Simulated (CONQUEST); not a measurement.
**Energy of SrO along an even scaling of the cell**

System: SrO (4 atoms in the cell).
Method: Kohn-Sham DFT of a periodic cell, PBEsol, PseudoDojo NC PBEsol, no spin polarisation (CONQUEST 1.3).

The 7 runs differ only in the geometry, by an even scaling of the cell at fixed fractional positions. The structure derives from an entry of the Crystallography Open Database.

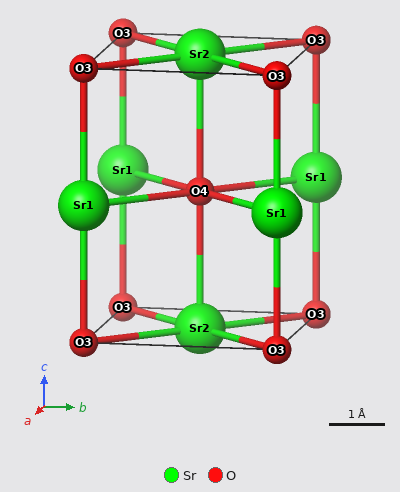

Figure 1. The structure of run 4 (ball-and-stick view of the cell of the calculation, seen slightly off an axis; atoms are numbered from 1 in the order of the input). An atom can appear more than once, as a periodic image.

**Input of run 4**
```
IO.Title SrO
IO.Coordinates coords.dat
IO.FractionalAtomicCoords T
IO.Iprint 2
IO.Iprint_init 1
General.NumberOfSpecies 2
General.PseudopotentialType hamann
AtomMove.TypeOfRun static
AtomMove.FullStress T
Grid.PointsAlongX 40
Grid.PointsAlongY 40
Grid.PointsAlongZ 60
DM.SolutionMethod diagon
Diag.MPMesh T
Diag.GammaCentred T
Diag.MPMeshX 7
Diag.MPMeshY 7
Diag.MPMeshZ 5
Diag.kT 0.00183747
minE.SCTolerance 1e-6
SC.MaxIters 100
IO.AtomChargeOutput T
%block ChemicalSpeciesLabel
1 87.620 Sr
2 16.000 O
%endblock
```

Command:
```bash
OMP_NUM_THREADS=1 Conquest
```

Lattice vectors (Å) and fractional positions of run 4:
```
   3.629296    0.000000    0.000000
   0.000000    3.629296    0.000000
   0.000000    0.000000    5.132600
Sr  0.000000  0.000000  0.500000
Sr  0.500000  0.500000  0.000000
O   0.000000  0.000000  0.000000
O   0.500000  0.500000  0.500000
```

Run 2 has the same physical settings and fractional positions; its lattice vectors (Å) are:
```
   3.580246    0.000000    0.000000
   0.000000    3.580246    0.000000
   0.000000    0.000000    5.063232
```

**Results, with one run withheld**

```tsv
run	volume per atom (Å³)	free energy per atom, from the lowest run given (meV)	pressure (GPa)	gap on the mesh (eV)
1	15.887	23.82	7.47	3.04
2	16.225	?	?	?
3	16.563	2.71	2.35	3.08
4	16.901	0.00	0.37	3.10
5	17.239	1.11	−1.31	3.11
6	17.577	5.36	−2.78	3.12
7	17.915	13.00	−4.65	3.13
```

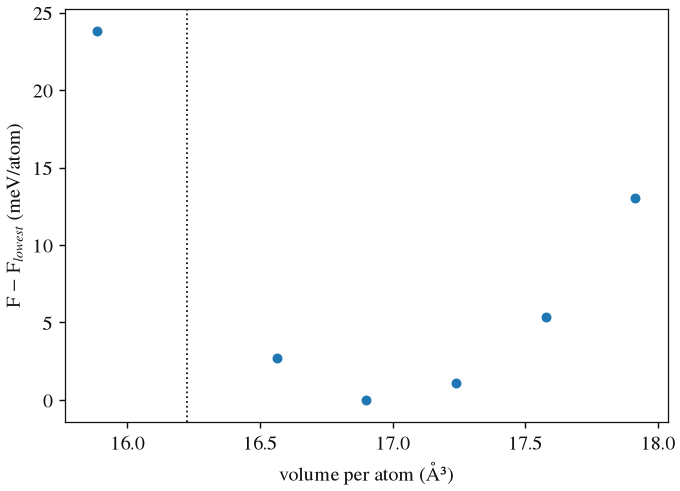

Figure 2. Free energy per atom of the runs given; the dotted line marks run 2.

Estimate the energy of run 2 from the others.

A cubic polynomial in V^(−2/3) (the Birch–Murnaghan form), fitted to the 6 runs given, misses them by at most 0.18 meV per atom. With x = V^(−2/3) − 0.15130 Å⁻², it reads F = −0.1753 − 135.07 x + 4.7987e+05 x² + 5.49e+06 x³ (meV per atom). At run 2 it gives 10.51 meV per atom, and the run itself gives 10.54. The slope of the fit gives a pressure −dF/dV of 4.90 GPa there, and the run prints 5.21 GPa. The two needn't agree exactly: the fit is approximate, and the printed stress is taken on a finite basis. The fit has its minimum at 16.968 Å³ per atom, where V d²F/dV² gives 92.8 GPa: the bulk modulus at this level, since symmetry fixes the shape and the positions. The gap on the mesh goes, without turning, from 3.04 eV in run 1 to 3.13 eV in run 7; run 2 has 3.06 eV. These are gaps of this functional on this mesh, which can miss the band edges; they aren't the measured gap.

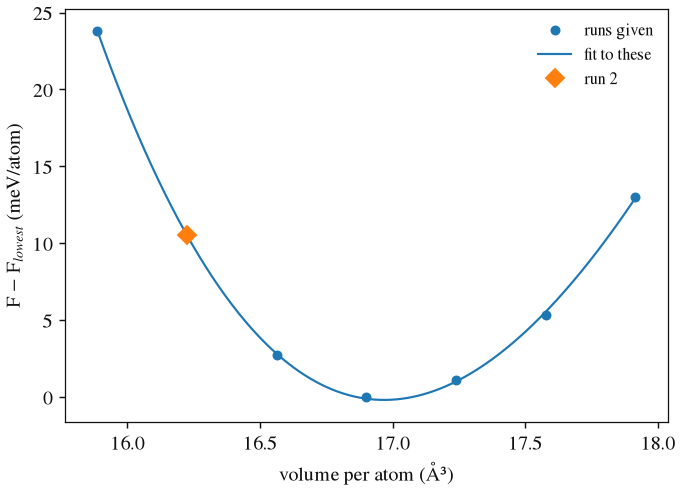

Figure 3. The fit and the withheld run.

**Some lines of the output (run 2)**
```
[...]
      Using Fermi-Dirac smearing
          DFT Total Energy                 :      -101.356047395362481 Ha
          Free Energy (E-TS)               :      -101.659788519557083 Ha
          DFT Total Energy                 :      -101.410311205908215 Ha
          DFT Total Energy                 :      -101.598330601847977 Ha
          DFT Total Energy                 :      -101.594404445771943 Ha
          DFT Total Energy                 :      -101.598471795015769 Ha
          DFT Total Energy                 :      -101.598490032987883 Ha
          DFT Total Energy                 :      -101.598491461392030 Ha
          DFT Total Energy                 :      -101.598491684324486 Ha
      |* DFT total energy        =      -101.598491684324486 Ha
    force: Average pressure:      5.20520286 GPa
```

Notes: With a small basis of atomic orbitals these values can differ much from converged plane-wave results.

Cost: 7 timed runs behind this (PBEsol equation of state) took 98 s to 2 min of wall time each (median 1.8 min), on one thread of Intel Xeon 6975P-C (Granite Rapids). The hosts were shared, so the times are rough.
